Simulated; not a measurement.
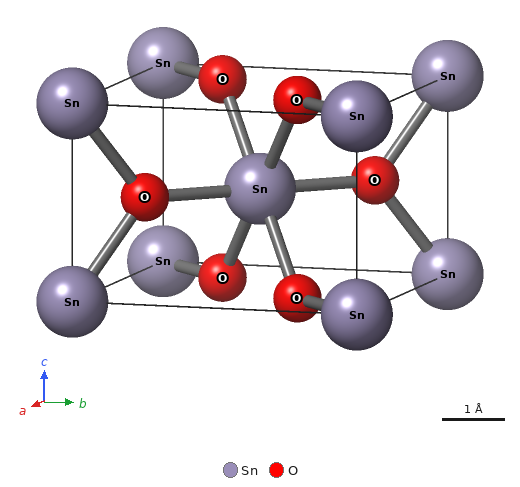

The input geometry (ball-and-stick view of the cell of the calculation, seen slightly off an axis). An atom can appear more than once, as a periodic image. Near neighbours in the periodic cell (some may lie outside the picture): Sn has 6 O at 2.09 Å; O has 3 Sn at 2.09 Å.

Single-point calculation of SnO2

The run: single-point calculation of SnO2 (P4₂/mnm, 6 atoms in the cell). Method and program: DFT PBE, scalar-relativistic, plane waves, PAW, no spin polarisation.

The structure derives from an entry of the Crystallography Open Database.

Log:
```
Engine: dft, aarch64-unknown-linux-gnu
Pseudopotentials: kind: paw
Pseudopotential: Sn, paw, valence charge 14, recommended cutoff 420 eV (normal), Sn.paw
Pseudopotential: O, paw, valence charge 6, recommended cutoff 420 eV (normal), O.paw
Functional definition: PBE
  parameter kappa = 0.804
  parameter beta = 0.06672455060314922
  exchange = pbe_x(kappa = kappa, mu = beta*pi^2/3)
  correlation = pbe_c(beta = beta)
Crystal: 6 atoms, lattice volume = 75.467 Å³
Basis set: ecut = 420 eV, 1495 PW (Γ), exchange–correlation on 72×72×48 points (8 copies of the dense FFT grid, shifted against one another)
Bands: 32, of which v1, the nominal top of the filled ones, is band 26 counted from 1 (25 counted from 0)
Symmetry: 16 space group operations
Space group: P42/mnm (ITA 136), of the structure as read, at distance tolerance 4.2e-5 Å
k-points: 50 of 288
Non-local potential: Sn, projectors of the file, l = 0: 2, l = 1: 2, l = 2: 2, l = 3: 2
Non-local potential: O, projectors of the file, l = 0: 2, l = 1: 2, l = 2: 1
PAW form: soft (Blöchl's): semilocal exchange-correlation on the pseudo side does not see the compensation charge
PAW one-centre angular grid: Sn, 590 points (default); XC on 64 Gauss nodes
PAW one-centre angular grid: O, 110 points (default); XC on 64 Gauss nodes
Initial density: superposition of atomic densities (neutral atoms: chi_scale 0, normalization atom), corrected by the library's trained network
Initial wavefunctions: pseudopotential atomic-orbital guess
Functional: x = pbe(κ = 0.804, μ = 0.2195149727645171), c = pbe(β = 0.06672455060314922)
SCF iter   1: F=—  HF=-14317.967158 eV  |F-HF|=—  |Δ(HF+E_count)|=         —  Δρ=1.29e-3  dr2=5.50e-4  ethr=1.77e-3  ⟨swp⟩=6.0  Hψ=6997  notcnv=0  defer=5
preconditioner: auto → Resta (q_TF=auto, 2.564 Å⁻¹)  ε∞=3.6  [insulator: Δε(μ)=0.682 eV  Ē_g=19.259 eV  σ=0.050 eV  W_gap=1.00  n_scr=18 (ndim 8)  ℏωp=30.8 eV  f_vac=0.036  D(μ)=0.00/eV (n_scr^D=0)  ε∞_Penn≈3.6]
SCF iter   2: F=—  HF=-14317.968939 eV  |F-HF|=—  |Δ(HF+E_count)|=   1.78e-3  Δρ=6.24e-4  dr2=1.13e-4  ethr=1.06e-6  ⟨swp⟩=2.2  Hψ=3325  notcnv=0  defer=11
SCF iter   3: F=—  HF=-14317.969204 eV  |F-HF|=—  |Δ(HF+E_count)|=   2.65e-4  Δρ=2.58e-4  dr2=3.11e-5  ethr=2.17e-7  ⟨swp⟩=3.0  Hψ=2953  notcnv=0  defer=11
SCF iter   4: F=—  HF=-14317.969190 eV  |F-HF|=—  |Δ(HF+E_count)|=   1.39e-5  Δρ=4.07e-5  dr2=1.06e-6  ethr=5.99e-8  ⟨swp⟩=2.0  Hψ=2165  notcnv=0  defer=11
iter 5 did not close the SCF: its close was put off for the readings that it lacked (scf_convergence_deferred on its scf_iter line)
SCF iter   5: F=-14317.969192 eV  HF=-14317.969192 eV  |F-HF|=1.11e-7  |Δ(HF+E_count)|=   1.75e-6  Δρ=1.29e-5  dr2=7.96e-8  ethr=2.05e-9  ⟨swp⟩=2.6  Hψ=2689  notcnv=0  defer=11
SCF iter   6: F=-14317.969192 eV  HF=-14317.969192 eV  |F-HF|=4.96e-9  |Δ(HF+E_count)|=   1.31e-7  Δρ=3.83e-6  dr2=6.90e-9  ethr=1.53e-10  ⟨swp⟩=10.0  Hψ=11404  notcnv=0
SCF 1 converged in 6 iterations: F = -14317.969192 eV  dr2 = 6.90e-9
  greatest PAW one-centre occupation: 0.996 electrons in one spin orbital (limit 2), on the Sn atom at site 1 (counted from 0), in its partial waves of l = 2
SCF converged after 6 iterations
Free energy (F): -14317.969192 eV
Harris-Foulkes:  -14317.969192 eV  (|F-HF|=4.96e-9)
Internal energy: -14317.969192 eV  (E = F + TS)
E sigma→0 (E₀):  -14317.969192 eV
Fermi energy:    9.081254 eV
--- Per-component energies (eV) ---
  E_band       = -154.768919
  E_kinetic    = 1077.990810
  E_local      = -2963.857971  (includes V_loc(G=0)·N_el)
  E_nonlocal   = 133.835151
  E_hartree    = 1524.078840
  E_xc         = -1053.239431
  E_vxc        = -561.653679  (∫ρ·V_xc dr)
  E_paw        = -8928.351658  (= ΣΔE_a)
  E_vpaw       = -889.250769  (= ΣTr[D̂ρ^β])
  E_aug_tail   = 0.009864  (compensation charges beyond the density's cutoff)
  E_ewald      = -4108.434796
  E_smearing   = -0.000000  (= −TS)
  E_closure    = -0.000000  (closes the sum)
  Σ components = -14317.969192   (vs F -14317.969192, Δ=0.00e0)
--- Forces (eV/Å), atoms counted from 1 ---
  atom   1  Sn     0.00000000    -0.00000000     0.00000000
  atom   2  Sn     0.00000000     0.00000000     0.00000000
  atom   3  O     -0.00250487    -0.00250487     0.00000000
  atom   4  O      0.00250487    -0.00250487     0.00000000
  atom   5  O      0.00250487     0.00250487     0.00000000
  atom   6  O     -0.00250487     0.00250487     0.00000000
  max |Σ_I F_I| component: 1.73e-18 eV/Å
--- Stress (GPa, compression-positive) ---
       -0.003833       0.000000       0.000000
        0.000000      -0.003833       0.000000
        0.000000       0.000000       0.010999
  P = ⅓ Tr σ = 0.0011 GPa (0.011 kbar)
--- Band table (eV; the first three rows and the last of 50) ---
  k-point 0: bands = ["-12.2982", "-11.6410", "-11.4404", "-11.4146", "-11.4146", "-11.3415", "-11.3156", "-11.2467", "-11.2145", "-11.2145", "-9.9097", "-8.1991", "-8.1991", "-6.6836", "0.7842", "4.8494", "4.8494", "4.9715", "5.8404", "6.7604", "6.7731", "7.4917", "7.4917", "8.0048", "8.0048", "8.7408", "9.4217", "14.4449", "14.8209", "14.8209", "18.8853", "18.9668"]
  k-point 1: bands = ["-12.2329", "-11.5723", "-11.5341", "-11.5341", "-11.4167", "-11.3510", "-11.3106", "-11.2470", "-11.2312", "-11.2312", "-9.8250", "-7.9945", "-7.9945", "-6.7861", "0.7841", "4.8356", "4.9836", "4.9836", "5.7523", "5.9391", "6.6276", "6.9572", "6.9572", "8.0284", "8.0284", "8.6229", "10.4338", "14.7218", "15.4435", "15.4435", "17.9170", "19.8949"]
  k-point 2: bands = ["-12.0624", "-11.7871", "-11.7871", "-11.4609", "-11.3531", "-11.3461", "-11.2975", "-11.2638", "-11.2638", "-11.2490", "-9.5439", "-7.5328", "-7.5328", "-7.1077", "0.8329", "4.1767", "4.6421", "5.3002", "5.3002", "6.0014", "6.0014", "6.1954", "6.2259", "7.9338", "7.9338", "8.2879", "12.0177", "15.1072", "16.8186", "16.8186", "17.2957", "20.0031"]
  k-point 49: bands = ["-12.0922", "-12.0922", "-11.6688", "-11.6688", "-11.3083", "-11.3083", "-11.2606", "-11.2606", "-11.2176", "-11.2176", "-8.1984", "-8.1984", "-6.9846", "-6.9846", "1.0071", "1.0071", "3.9717", "3.9717", "6.2361", "6.2361", "6.3144", "6.3144", "7.8262", "7.8262", "7.9631", "7.9631", "13.1057", "13.1057", "17.3657", "17.3657", "19.3190", "19.3190"]
```

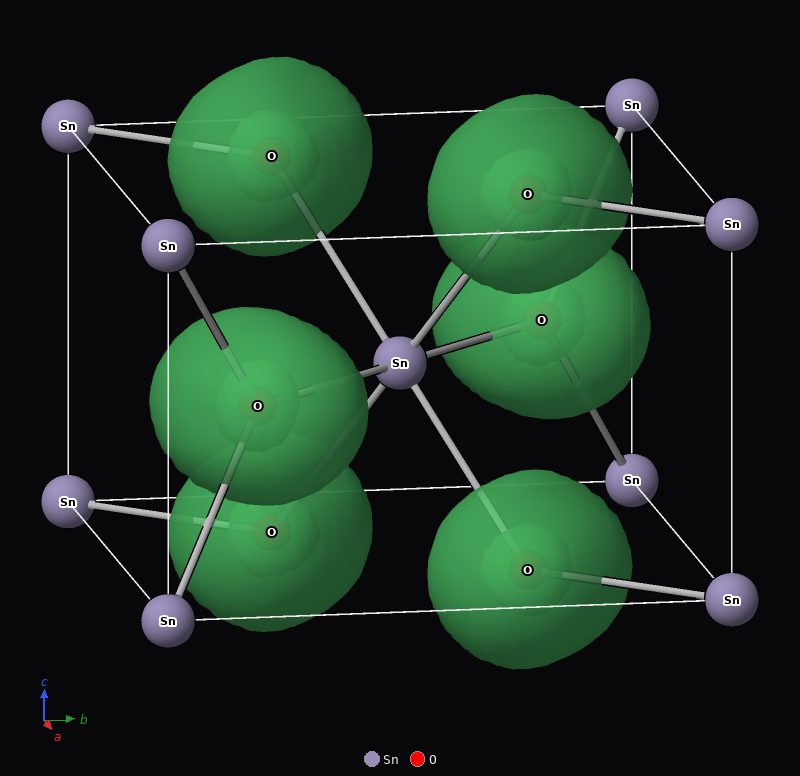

Isosurface of the electron localisation function at 0.7 (green), seen slightly off an axis. Only the valence region is drawn (cores and ρ < 0.01 e/Å³ removed). Sticks mark near contacts. The outline is the cell set on symmetry axes. Values along some short contacts: Sn–O (2.09 Å): the ELF is about 0.25 at the midpoint. The fields are those of the smooth PAW valence density.

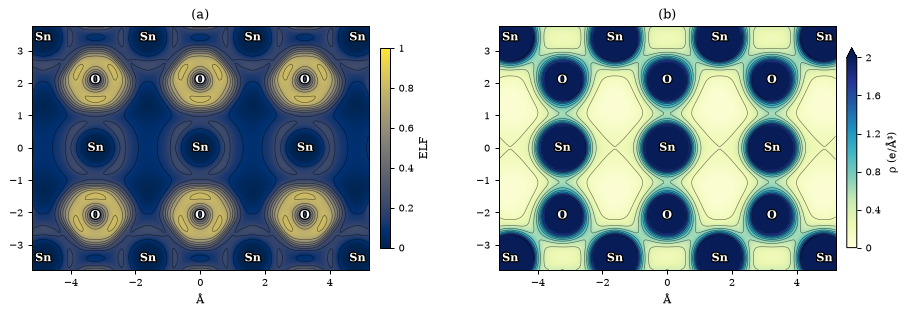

(a) electron localisation function; (b) valence pseudo-density on the (11̄0) plane of the conventional cell. The section cuts through Sn and O sites. Sn–O (2.09 Å): ρ is about 0.61 e/Å³ halfway; the ELF is about 0.25 at the midpoint. Away from the nuclei the density in this plane falls to 0.04 e/Å³ at its lowest.

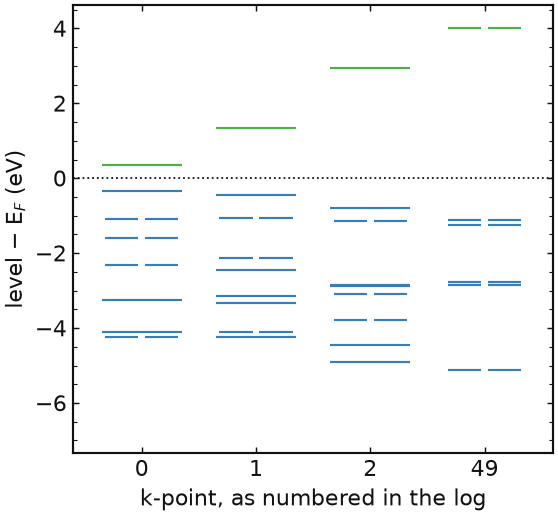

Kohn–Sham levels near the Fermi level (dotted) at the few k-points that the log prints; levels within 0.02 eV of each other stand side by side. Among these points the highest filled and lowest empty levels are 0.68 eV apart, which is the gap on the mesh.

This output came from the following input.

Input:
```yaml
crystal:
  lattice:
    - [4.8277050007, 0.0, 0.0]
    - [0.0, 4.8277050007, 0.0]
    - [0.0, 0.0, 3.2379909335]
  atoms:
    - { symbol: Sn, position: [0.0, 0.0, 0.0] }
    - { symbol: Sn, position: [0.5, 0.5, 0.5] }
    - { symbol: O, position: [0.3066050867, 0.3066050867, 0.0] }
    - { symbol: O, position: [0.1933949133, 0.8066050867, 0.5] }
    - { symbol: O, position: [0.6933949133, 0.6933949133, 0.0] }
    - { symbol: O, position: [0.8066050867, 0.1933949133, 0.5] }
basis:
  ecutwfc: 420
kpoints:
  mp_grid: { grid: [6, 6, 8] }
hamiltonian:
  xc: pbe
scf:
  occupations: { method: gaussian, width: 0.05 }
output:
  forces: true
  stress: true
  eigenvalues: true
  write_density: true
  write_potential: true
  elf: true
  volumetric_format: npy
```

Launch command:
```bash
dft run input.yaml --threads 2 --pin off --max-ram 5120MiB --backend cpu --events-out ev --progress --plain --runs-dir out
```

Results in brief:

```csv
quantity,value
outcome,converged
space group (tolerance 0.01 Å),P4₂/mnm (136)
electrons treated,52
free energy,−14317.9692 eV
Fermi energy,9.081 eV
gap on the k-point mesh,0.68 eV
pressure,0.00 GPa
largest force (length of the vector),0.004 eV/Å
hardware,"2 threads of Arm Neoverse V2, 24 GiB of memory available, shared host"
wall time,3.8 s (CPU time 7.4 s)
peak memory,0.36 GiB
```
